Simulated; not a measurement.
System: AgPt₃, space group Pm-3m (No. 221).

Structure:
```xyz
4
Lattice="3.9000 0.0000 0.0000 0.0000 3.9000 0.0000 0.0000 0.0000 3.9000" Properties=species:S:1:pos:R:3 pbc="T T T"
Ag    0.0000    0.0000    0.0000
Pt    0.0000    1.9500    1.9500
Pt    1.9500    0.0000    1.9500
Pt    1.9500    1.9500    0.0000
```

One of the inputs:
```
crystal:
  lattice:
    - [3.9258285673, 0.0, 0.0]
    - [0.0, 3.9258285673, 0.0]
    - [0.0, 0.0, 3.9258285673]
  atoms:
    - { symbol: Ag, position: [0.0, 0.0, 0.0] }
    - { symbol: Pt, position: [0.0, 0.5, 0.5] }
    - { symbol: Pt, position: [0.5, 0.0, 0.5] }
    - { symbol: Pt, position: [0.5, 0.5, 0.0] }
kpoints:
  mp_grid: { grid: [9, 9, 9] }
scf:
  occupations: { method: fermi_dirac, width: 0.08 }
hamiltonian:
  xc: lda
  pseudopotentials: { kind: paw }
output:
  forces: true
  stress: true
  eigenvalues: true
  efg: { contact_densities: true }
```

Command:
```bash
dft run input.yaml --threads 1 --pin off --max-ram 4096MiB --backend cpu --events-out ev --progress --plain --runs-dir out
```

Method: periodic Kohn-Sham DFT of a crystal at fixed atoms, scaled to the stated factor times the given cell; pressure positive in compression. Level: LDA.

```
       setting            value
        method  frozen-core PAW
    relativity           scalar
        k mesh            9×9×9
   occupations      Fermi–Dirac
smearing width          0.08 eV
   wave cutoff           420 eV
       PAW set           soft_2
```

V(given) is 14.83 Å³/atom.

Predict the pressure and largest field gradient Vzz against V/V(given). The V/V(given) takes the values 0.96, 0.99, 1.02, 1.06.

The pressure falls from 14.7 GPa at V/V(given) 0.96 to −11.3 GPa at 1.06, and changes sign near 1.01. The largest field gradient Vzz rises from 0.666 1e21 V/m² at V/V(given) 0.96 to 1.461 1e21 V/m² at 1.06.

| V/V(given) | pressure (GPa) | largest field gradient Vzz (1e21 V/m²) |
| --- | --- | --- |
| 0.96 | 14.7 | 0.666 |
| 0.99 | 5.1 | 0.926 |
| 1.02 | −2.8 | 1.167 |
| 1.06 | −11.3 | 1.461 |

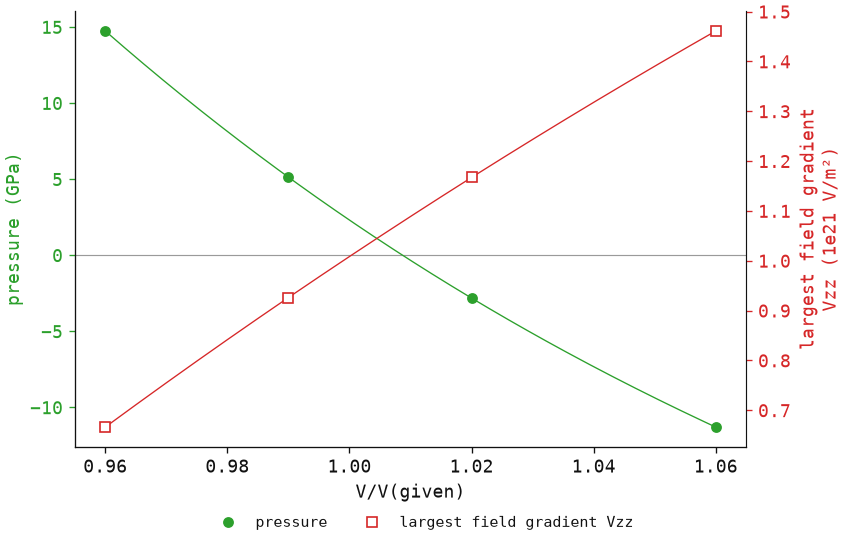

Note: PAW files made with PBE; field gradient without spin-orbit coupling on heavy atoms; no gap: field gradients move with the k mesh; no spin-orbit coupling on heavy atoms.

Run times: 4 timed runs behind this (inputs of 4 atoms) took 5.2 to 7.4 s of wall time each, on one thread of Arm Neoverse V2. The hosts were shared, and the program was a development build.
